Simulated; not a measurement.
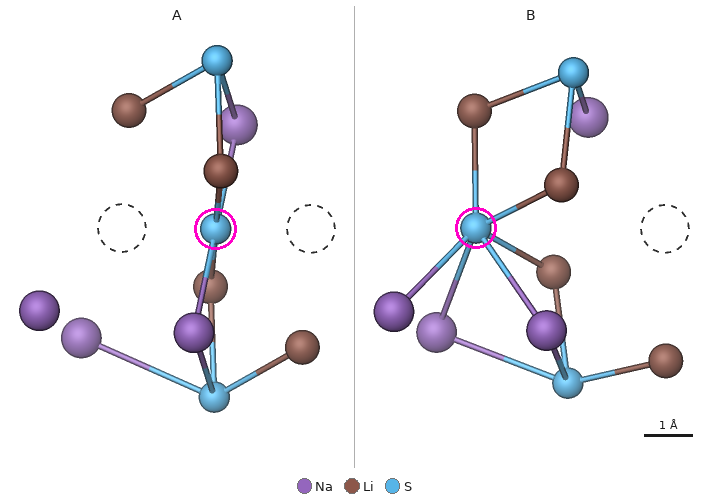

A vacancy jump of sulfur in NaLiS (P4/nmm phase), in a cell of charge +2 (on a uniform background) with 23 atoms, whose images lie 8.0 Å apart. One frame is the relaxed vacancy; in the other the neighbouring S atom (ringed) was set half-way along its jump of 3.98 Å and all atoms were relaxed in the symmetry of that start. Dashed circles mark empty sites. The picture is a ball-and-stick view of the slice 3.8 Å thick through the jump, out to 4.4 Å from its middle, seen across the jump.

Computed with DFT PBEsol, scalar-relativistic, plane waves, PAW. (plane-wave cutoff 420 eV; k-point mesh 4 × 4 × 4; occupations gaussian; smearing width 0.05 eV; no spin polarisation; atoms relaxed in a fixed cell; force threshold 0.02 eV/Å).

Q: Which frame is the half-way one, and how far apart are the two in energy?

A: Frame A is the half-way start after relaxation. It lies 1.45 eV above the relaxed vacancy. The atom stays half-way, on the straight line. The symmetry of the start was kept and can hold it there, so for a path with one hump at the middle this is the barrier or an upper bound to it. There it has 2 Li as nearest neighbours, the closest at 2.12 Å. The gap on the mesh is 1.56 eV with the relaxed vacancy and 2.04 eV half-way.

Limits of the set-up: the periodic images lie only 8.0 Å apart, so the values are limited by the cell's size; the cell is charged, on a uniform background, and energies carry no finite-size correction.

Time and hardware: of two of the runs behind this (PBEsol relaxation; inputs of 23 atoms), the shorter took 79 s of wall time and the longer 2 min, on 4 threads of Intel Xeon Platinum 8175M (Skylake/Cascade Lake). Launch command: `dft run input.yaml --threads 4 --pin off --max-ram 9216MiB --backend cpu --events-out ev --progress --plain --runs-dir out`. The hosts were shared, so the times are rough. The program was a development build.
